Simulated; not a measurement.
## Al: 5 runs along one coordinate

System: Al (I4/mmm, 1 atom in the cell).
Method: DFT r2SCAN, scalar-relativistic, plane waves, PAW, no spin polarisation.

The 5 runs differ only in the geometry, by a strain of the cell at fixed fractional positions. Against run 3, the strain is εxx = η and εyy = η. The structure derives from an entry of the Crystallography Open Database.

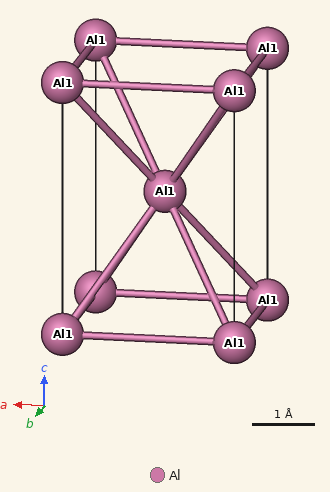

Figure 1. The structure of run 3 (ball-and-stick view of the cell 2 times as large as that of the calculation, set on its symmetry axes, seen at an oblique angle; atoms are numbered from 1 in the order of the input).

**Input of run 3**
```yaml
crystal:
  lattice:
    - [0.0, 2.02398, 2.125179]
    - [2.02398, 0.0, 2.125179]
    - [2.02398, 2.02398, 0.0]
  atoms:
    - { symbol: Al, position: [0.0, 0.0, 0.0] }
basis:
  ecutwfc: 300.0
kpoints:
  mp_grid: { grid: [20, 20, 20] }
hamiltonian:
  xc: r2scan
scf:
  occupations: { method: gaussian, width: 0.15 }
output:
  forces: true
  stress: true
  eigenvalues: true
```

Command:
```bash
dft run input.yaml --threads 1 --pin off --max-ram 2560MiB --backend cpu --events-out ev --progress --plain --runs-dir out
```

Run 2 differs from it as follows:
```diff
-    - [0.0, 2.02398, 2.125179]
-    - [2.02398, 0.0, 2.125179]
-    - [2.02398, 2.02398, 0.0]
+    - [0.0, 1.9733805, 2.125179]
+    - [1.9733805, 0.0, 2.125179]
+    - [1.9733805, 1.9733805, 0.0]
```

**Results, with one run withheld**

| run | strain parameter η (%) | free energy per atom, from the lowest run given (meV) | pressure (GPa) |
| --- | --- | --- | --- |
| 1 | −5.0000 | 0.00 | 2.58 |
| 2 | −2.5000 | ? | ? |
| 3 | 0.0000 | 4.68 | −6.41 |
| 4 | 2.5000 | 44.66 | −9.18 |
| 5 | 5.0000 | 101.35 | −11.10 |

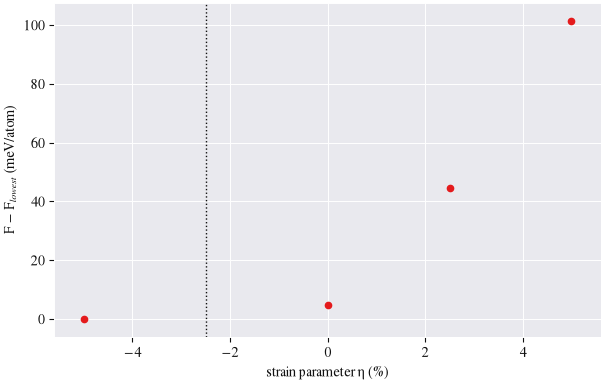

Figure 2. Free energy per atom of the runs given; the dotted line marks run 2.

Fit the runs given and predict run 2.

A quadratic polynomial in the coordinate, fitted to the 4 runs given, misses them by at most 1.83 meV per atom. With x = η − 0.6250, it reads F = 13.144 + 12.469 x + 1.7941 x² (meV per atom). At run 2 it gives −8.30 meV per atom, and the run itself gives −12.69. The fit has its minimum at η = −2.8500 %.

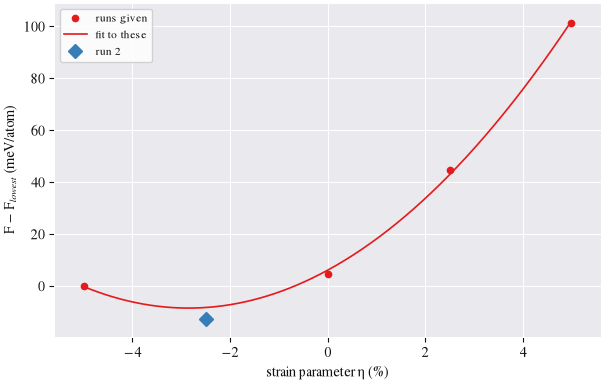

Figure 3. The fit and the withheld run.

**Output, shortened to warnings, some set-up lines, iterations and results (run 2)**
```
Warning: basis.ecutwfc = 300 eV is below the records' recommended 500 eV, and the density's cutoff is lower with it unless basis.ecutrho_ratio is high enough to keep the records' density cutoff: compare with a run at a higher cutoff
Basis set: ecut = 300 eV, 179 PW (Γ), exchange–correlation on 72×72×64 points (64 copies of the dense FFT grid, shifted against one another)
Symmetry: 16 space group operations
k-points: 641 of 8000
Initial density: superposition of atomic densities (neutral atoms: chi_scale 0, normalization atom), corrected by the library's trained network
[...]
SCF iter   1: F=—  HF=-540.356213 eV  |F-HF|=—  |Δ(HF+E_count)|=         —  Δρ=3.81e-3  dr2=2.58e-3  dr2_τ=4.12e-3  ethr=1.77e-3  ⟨swp⟩=4.7  Hψ=32590  notcnv=0
SCF iter   2: F=—  HF=-540.364208 eV  |F-HF|=—  |Δ(HF+E_count)|=   8.00e-3  Δρ=2.49e-3  dr2=1.13e-3  dr2_τ=3.54e-6  ethr=8.62e-5  ⟨swp⟩=2.2  Hψ=9931  notcnv=0
SCF iter   3: F=—  HF=-540.364154 eV  |F-HF|=—  |Δ(HF+E_count)|=   5.41e-5  Δρ=1.08e-3  dr2=2.07e-4  dr2_τ=6.91e-7  ethr=3.75e-5  ⟨swp⟩=1.0  Hψ=3564  notcnv=0
SCF iter   4: F=—  HF=-540.364139 eV  |F-HF|=—  |Δ(HF+E_count)|=   1.55e-5  Δρ=3.48e-4  dr2=2.09e-5  dr2_τ=3.47e-8  ethr=6.91e-6  ⟨swp⟩=1.0  Hψ=3564  notcnv=0
SCF iter   5: F=—  HF=-540.364138 eV  |F-HF|=—  |Δ(HF+E_count)|=   5.87e-7  Δρ=6.26e-5  dr2=6.63e-7  dr2_τ=8.69e-10  ethr=6.97e-7  ⟨swp⟩=1.0  Hψ=3564  notcnv=0
SCF iter   6: F=-540.364138 eV  HF=-540.364138 eV  |F-HF|=8.60e-10  |Δ(HF+E_count)|=   3.27e-8  Δρ=8.01e-6  dr2=1.11e-8  dr2_τ=1.75e-11  ethr=3.33e-9  ⟨swp⟩=5.2  Hψ=18825  …
SCF 1 converged in 6 iterations: F = -540.364138 eV  dr2 = 1.11e-8
SCF converged after 6 iterations
Free energy (F): -540.364138 eV
Harris-Foulkes:  -540.364138 eV  (|F-HF|=8.60e-10)
Internal energy: -540.359830 eV  (E = F + TS)
E sigma→0 (E₀):  -540.361984 eV
Entropy (-TS):   -0.004308 eV (-4.308 meV/atom)
Fermi energy:    7.930494 eV
--- Per-component energies (eV) ---
  E_band       = 9.736976
  E_kinetic    = 22.888357
  E_local      = 10.223766  (includes V_loc(G=0)·N_el)
  E_nonlocal   = 9.595951
  E_hartree    = 0.112366
  E_xc         = -36.636219
  E_vxc        = -31.064492  (∫ρ·V_xc dr)
  E_paw        = -473.055087  (= ΣΔE_a)
  E_vpaw       = -3.357656  (= ΣTr[D̂ρ^β])
  E_aug_tail   = -0.000006  (compensation charges beyond the density's cutoff)
  E_vtau       = 1.226335  (kinetic-family band-sum trace: ∫τ·v_τ [+ j·A + Jᵃ·Aᵃ] dr)
  E_ewald      = -73.428849
  E_core_change = -0.060108  (= ΣΔE_core)
  E_smearing   = -0.004308  (= −TS)
  E_closure    = -0.000000  (closes the sum)
  Σ components = -540.364138   (vs F -540.364138, Δ=0.00e0)
--- Forces (eV/Å), atoms counted from 1 ---
  atom   1  Al    -0.00000000     0.00000000    -0.00000000
  max |Σ_I F_I| component: 1.54e-33 eV/Å
--- Stress (GPa, compression-positive) ---
       -0.615236       0.000000       0.000000
        0.000000      -0.615236       0.000000
        0.000000       0.000000      -6.452974
  P = ⅓ Tr σ = -2.5611 GPa (-25.611 kbar)
```

Warnings of the run: the cutoff is below the recommended one.

Time and hardware: 5 timed runs behind this (r2SCAN single point) took 6.2 to 14 s of wall time each (median 13 s), on one thread of AMD EPYC 7571. The hosts were shared, so the times are rough. The program was a development build.
